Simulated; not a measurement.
## Two runs on In

System: In (slab, 7 atoms in the cell).
Method of the first run: Kohn-Sham DFT of a periodic cell, PBEsol with D3(BJ), built-in PAW, no spin polarisation.

The structure derives from an entry of the Crystallography Open Database. The input holds or restrains some coordinates. Text and figures count atoms from 1; the logs count them from 0 in places.

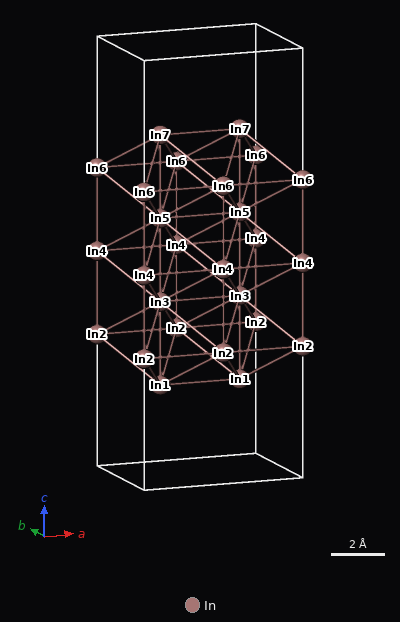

Figure 1. The input geometry (ball-and-stick view of the 2 × 1 repeat of the cell, with the vacuum cut short, seen slightly off an axis; atoms are numbered from 1 in the order of the input). An atom can appear more than once, as a periodic image. Near neighbours in the periodic cell (some may lie outside the picture): In has 7 In at 3.25 to 3.38 Å; In has 11 In at 3.25 to 3.38 Å; In has 12 In at 3.25 to 3.38 Å.

## The input, the first run
```yaml
crystal:
  lattice:
    - [3.2523, 0.0, 0.0]
    - [0.0, 4.9479, 0.0]
    - [0.0, 0.0, 24.7569]
  atoms:
    - { symbol: In, position: [0.5, 0.5, 0.3029458454] }
    - { symbol: In, position: [0.0, 0.0, 0.3686305636] }
    - { symbol: In, position: [0.5, 0.5, 0.4343152818] }
    - { symbol: In, position: [0.0, 0.0, 0.5] }
    - { symbol: In, position: [0.5, 0.5, 0.5656847182] }
    - { symbol: In, position: [0.0, 0.0, 0.6313694364] }
    - { symbol: In, position: [0.5, 0.5, 0.6970541546] }
hamiltonian:
  xc: pbesol
  pseudopotentials: { kind: paw }
  dispersion: d3bj
kpoints:
  mp_grid: { grid: [8, 6, 1] }
scf:
  occupations: { method: fermi_dirac, width: 0.05 }
output:
  forces: true
  eigenvalues: true
relax:
  f_tol: 0.02
  max_steps: 40
  constraints: [{ sites: [0, 1, 2] }]
efield:
  axis: 3
  dipole_correction: true
  ramp_width: 0.04
```

Launched with:
```bash
dft run input.yaml --threads 4 --pin off --max-ram 11264MiB --backend cpu --events-out ev --progress --plain --runs-dir out
```

Hardware: 4 threads of Arm Neoverse V2, 24 GiB of memory available, shared host.

## Output, shortened to warnings, some set-up lines, iterations and results (the first run)
```
Basis set: ecut = 420 eV, 7853 PW (Γ), exchange–correlation on 48×72×360 points (8 copies of the dense FFT grid, shifted against one another)
Symmetry: 4 space group operations
k-points: 20 of 48
Initial density: superposition of atomic densities (neutral atoms: chi_scale 0, normalization atom), corrected by the library's trained network
[...]
SCF iter   1: F=—  HF=-38678.535051 eV  |F-HF|=—  |Δ(HF+E_count)|=         —  Δρ=2.05e-3  dr2=6.36e-2  ethr=1.77e-3  p=0.000 e·Å  D=4.14e-14 V/Å  ΔV_dip=-0.00 eV  …
SCF iter   2: F=—  HF=-38678.517301 eV  |F-HF|=—  |Δ(HF+E_count)|=   1.78e-2  Δρ=1.54e-3  dr2=8.96e-3  ethr=6.98e-5  p=0.000 e·Å  D=2.80e-6 V/Å  ΔV_dip=-0.00 eV  …
SCF iter   3: F=—  HF=-38678.514631 eV  |F-HF|=—  |Δ(HF+E_count)|=   2.67e-3  Δρ=5.75e-4  dr2=3.48e-3  ethr=9.84e-6  p=0.000 e·Å  D=7.86e-7 V/Å  ΔV_dip=-0.00 eV  …
SCF iter   4: F=—  HF=-38678.514107 eV  |F-HF|=—  |Δ(HF+E_count)|=   5.24e-4  Δρ=1.91e-4  dr2=6.40e-4  ethr=3.82e-6  p=0.000 e·Å  D=7.13e-7 V/Å  ΔV_dip=-0.00 eV  …
SCF iter   5: F=—  HF=-38678.514013 eV  |F-HF|=—  |Δ(HF+E_count)|=   9.36e-5  Δρ=3.55e-5  dr2=4.69e-5  ethr=7.03e-7  p=0.000 e·Å  D=2.62e-7 V/Å  ΔV_dip=-0.00 eV  …
[... 30 lines ...]
relax step   4: F+E_penalty+E_count = -38678.59141165 eV  Δ(F+E_penalty+E_count) = -4.638e-3 eV  max|allowed force component| = 1.954e-2 eV/Å  Δτ_max = 0.1018 Å  (8 SCF …
SCF iter   1: F=—  HF=-38678.591408 eV  |F-HF|=—  |Δ(HF+E_count)|=         —  Δρ=5.63e-7  dr2=1.64e-9  ethr=1.80e-12  p=-0.010 e·Å  D=-4.58e-3 V/Å  ΔV_dip=0.11 eV  …
SCF iter   2: F=-38678.591412 eV  HF=-38678.591412 eV  |F-HF|=6.26e-10  |Δ(HF+E_count)|=   3.91e-6  Δρ=4.69e-7  dr2=9.45e-10  ethr=1.80e-12  p=-0.010 e·Å  D=-4.58e-3 V/Å  …
SCF 5 converged in 2 iterations: F = -38678.591412 eV  dr2 = 9.45e-10
relax step   5: F+E_penalty+E_count = -38678.59141165 eV  Δ(F+E_penalty+E_count) = -5.530e-10 eV  max|allowed force component| = 1.954e-2 eV/Å  Δτ_max = 0.0000 Å  (2 SCF …
SCF converged after 2 iterations
Free energy (F): -38678.591412 eV
Harris-Foulkes:  -38678.591412 eV  (|F-HF|=6.26e-10)
Internal energy: -38678.542563 eV  (E = F + TS)
E sigma→0 (E₀):  -38678.566987 eV
Entropy (-TS):   -0.048849 eV (-6.978 meV/atom)
Fermi energy:    2.537462 eV
Dipole field:    D = -0.004577 V/Å  (p = -0.010078 e·Å, saw-weighted, corrected)
Work function:   Φ+ = 3.9603 eV   Φ− = 3.8470 eV
Levels:          The Fermi level and band energies are counted from a zero that moves with the ramp; work functions are not
--- Per-component energies (eV) ---
  E_band       = -859.236101
  E_kinetic    = 1691.178183
  E_local      = -69039.725051  (includes V_loc(G=0)·N_el)
  E_nonlocal   = 2571.279913
  E_hartree    = 33354.509310
  E_xc         = -1497.710879
  E_vxc        = -701.926589  (∫ρ·V_xc dr)
  E_paw        = -28569.014899  (= ΣΔE_a)
  E_vpaw       = -2088.985262  (= ΣTr[D̂ρ^β])
  E_aug_tail   = 0.000175  (compensation charges beyond the density's cutoff)
  E_efield     = 0.000023  (sawtooth field / dipole correction)
  E_vefield    = -0.074483  (∫n·V_field dr)
  E_ewald      = 22811.211262
  E_disp       = -1.921918  (pairwise vdW)
  E_core_change = 1.651317  (= ΣΔE_core)
  E_smearing   = -0.048849  (= −TS)
  E_closure    = -0.000000  (closes the sum)
  Σ components = -38678.591412   (vs F -38678.591412, Δ=0.00e0)
--- Forces (eV/Å), atoms counted from 1 ---
  atom   1  In     0.00000000     0.00000000     0.26607315
  atom   2  In     0.00000000     0.00000000    -0.01087632
  atom   3  In     0.00000000     0.00000000    -0.25014527
  atom   4  In     0.00000000     0.00000000     0.00455467
  atom   5  In     0.00000000     0.00000000    -0.01953967
  atom   6  In     0.00000000     0.00000000    -0.00346230
  atom   7  In     0.00000000     0.00000000     0.01339636
  max |Σ_I F_I| component: 6.17e-7 eV/Å
--- Relaxed structure (5 steps of the walk, 5 accepted, 0 SCFs on fresh bases) ---
  F+E_penalty+E_count = -38678.59141165 eV   max|allowed force component| = 1.954e-2 eV/Å
  atoms:
    - { symbol: In, position: [0.5, 0.5, 0.3029458454] }
    - { symbol: In, position: [0.0, 0.0, 0.3686305636] }
    - { symbol: In, position: [0.5, 0.5, 0.43431528179999995] }
    - { symbol: In, position: [0.0, 0.0, 0.493660199744339] }
    - { symbol: In, position: [0.5, 0.5, 0.554337946185748] }
    - { symbol: In, position: [0.0, 0.0, 0.6182814482490232] }
    - { symbol: In, position: [0.5, 0.5, 0.6772375776464841] }
```

The input of the second run differs as follows (lines with − go, lines with + come):
```diff
-  dispersion: d3bj
```

Predict how the results change.

The total energies belong to different models, so their difference says nothing on which is more stable or more accurate. The largest force goes from 0.266 to 0.169 eV/Å. The number of SCF iterations is the same.

## Output, shortened to warnings, some set-up lines, iterations and results (the second run)
```
Basis set: ecut = 420 eV, 7853 PW (Γ), exchange–correlation on 48×72×360 points (8 copies of the dense FFT grid, shifted against one another)
Symmetry: 4 space group operations
k-points: 20 of 48
Initial density: superposition of atomic densities (neutral atoms: chi_scale 0, normalization atom), corrected by the library's trained network
[...]
SCF iter   1: F=—  HF=-38676.682478 eV  |F-HF|=—  |Δ(HF+E_count)|=         —  Δρ=2.05e-3  dr2=6.36e-2  ethr=1.77e-3  p=0.000 e·Å  D=4.14e-14 V/Å  ΔV_dip=-0.00 eV  …
SCF iter   2: F=—  HF=-38676.664728 eV  |F-HF|=—  |Δ(HF+E_count)|=   1.78e-2  Δρ=1.54e-3  dr2=8.96e-3  ethr=6.98e-5  p=0.000 e·Å  D=2.80e-6 V/Å  ΔV_dip=-0.00 eV  …
SCF iter   3: F=—  HF=-38676.662058 eV  |F-HF|=—  |Δ(HF+E_count)|=   2.67e-3  Δρ=5.75e-4  dr2=3.48e-3  ethr=9.84e-6  p=0.000 e·Å  D=7.86e-7 V/Å  ΔV_dip=-0.00 eV  …
SCF iter   4: F=—  HF=-38676.661534 eV  |F-HF|=—  |Δ(HF+E_count)|=   5.24e-4  Δρ=1.91e-4  dr2=6.40e-4  ethr=3.82e-6  p=0.000 e·Å  D=7.13e-7 V/Å  ΔV_dip=-0.00 eV  …
SCF iter   5: F=—  HF=-38676.661440 eV  |F-HF|=—  |Δ(HF+E_count)|=   9.36e-5  Δρ=3.55e-5  dr2=4.69e-5  ethr=7.03e-7  p=0.000 e·Å  D=2.62e-7 V/Å  ΔV_dip=-0.00 eV  …
[... 30 lines ...]
relax step   4: F+E_penalty+E_count = -38676.68243627 eV  Δ(F+E_penalty+E_count) = -1.233e-3 eV  max|allowed force component| = 7.863e-3 eV/Å  Δτ_max = 0.0240 Å  (5 SCF …
SCF iter   1: F=—  HF=-38676.682435 eV  |F-HF|=—  |Δ(HF+E_count)|=         —  Δρ=5.12e-6  dr2=5.36e-7  ethr=5.89e-10  p=-0.006 e·Å  D=-2.69e-3 V/Å  ΔV_dip=0.07 eV  …
SCF iter   2: F=-38676.682437 eV  HF=-38676.682437 eV  |F-HF|=9.21e-8  |Δ(HF+E_count)|=   2.19e-6  Δρ=3.87e-6  dr2=9.50e-8  ethr=1.10e-10  p=-0.006 e·Å  D=-2.70e-3 V/Å  …
SCF 5 converged in 2 iterations: F = -38676.682437 eV  dr2 = 9.50e-8
relax step   5: F+E_penalty+E_count = -38676.68243691 eV  Δ(F+E_penalty+E_count) = -6.467e-7 eV  max|allowed force component| = 7.832e-3 eV/Å  Δτ_max = 0.0000 Å  (2 SCF …
SCF converged after 2 iterations
Free energy (F): -38676.682437 eV
Harris-Foulkes:  -38676.682437 eV  (|F-HF|=9.21e-8)
Internal energy: -38676.630907 eV  (E = F + TS)
E sigma→0 (E₀):  -38676.656672 eV
Entropy (-TS):   -0.051530 eV (-7.361 meV/atom)
Fermi energy:    2.524115 eV
Dipole field:    D = -0.002835 V/Å  (p = -0.006241 e·Å, saw-weighted, corrected)
Work function:   Φ+ = 3.9689 eV   Φ− = 3.8987 eV
Levels:          The Fermi level and band energies are counted from a zero that moves with the ramp; work functions are not
--- Per-component energies (eV) ---
  E_band       = -858.469944
  E_kinetic    = 1689.462975
  E_local      = -67044.709946  (includes V_loc(G=0)·N_el)
  E_nonlocal   = 2571.173644
  E_hartree    = 32357.378079
  E_xc         = -1497.024430
  E_vxc        = -700.964171  (∫ρ·V_xc dr)
  E_paw        = -28568.536695  (= ΣΔE_a)
  E_vpaw       = -2088.207593  (= ΣTr[D̂ρ^β])
  E_aug_tail   = 0.000175  (compensation charges beyond the density's cutoff)
  E_efield     = 0.000009  (sawtooth field / dipole correction)
  E_vefield    = -0.027152  (∫n·V_field dr)
  E_ewald      = 21813.973965
  E_core_change = 1.651317  (= ΣΔE_core)
  E_smearing   = -0.051530  (= −TS)
  E_closure    = 0.000000  (closes the sum)
  Σ components = -38676.682437   (vs F -38676.682437, Δ=0.00e0)
--- Forces (eV/Å), atoms counted from 1 ---
  atom   1  In     0.00000000     0.00000000     0.16858903
  atom   2  In     0.00000000     0.00000000    -0.04007749
  atom   3  In     0.00000000     0.00000000    -0.13521664
  atom   4  In     0.00000000     0.00000000     0.00762333
  atom   5  In     0.00000000     0.00000000     0.00783206
  atom   6  In     0.00000000     0.00000000    -0.00112191
  atom   7  In     0.00000000     0.00000000    -0.00755565
  max |Σ_I F_I| component: 7.27e-5 eV/Å
--- Relaxed structure (5 steps of the walk, 5 accepted, 0 SCFs on fresh bases) ---
  F+E_penalty+E_count = -38676.68243691 eV   max|allowed force component| = 7.832e-3 eV/Å
  atoms:
    - { symbol: In, position: [0.5, 0.5, 0.3029458454] }
    - { symbol: In, position: [0.0, 0.0, 0.3686305636] }
    - { symbol: In, position: [0.5, 0.5, 0.43431528179999995] }
    - { symbol: In, position: [0.0, 0.0, 0.49658303809200316] }
    - { symbol: In, position: [0.5, 0.5, 0.5583963622614772] }
    - { symbol: In, position: [0.0, 0.0, 0.6248693125611654] }
    - { symbol: In, position: [0.5, 0.5, 0.6844777904687008] }
```

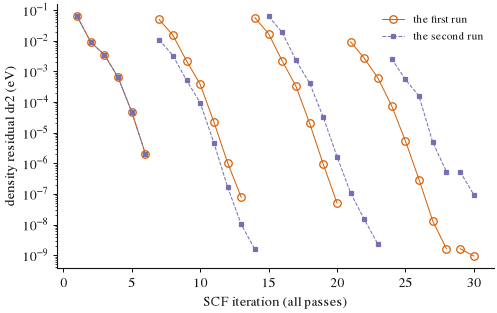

Figure 2. Convergence of the two runs: density residual dr2 against the SCF iteration. A break in a curve parts two SCF passes. The first run takes 30 iterations in all, and the second run takes 30.

## The two runs side by side

```tsv
quantity	the first run	the second run
outcome	converged	converged
free energy per atom (eV)	−5525.5131	−5525.2403
energy per atom, smearing taken to zero (eV)	−5525.5096	−5525.2367
gap on the mesh (eV)	0.00	0.00
work function (eV)	3.96	3.97
largest force (eV/Å)	0.266	0.169
SCF iterations	30	30
irreducible k-points	20	20
wall time (shared host)	46 s	45 s
```
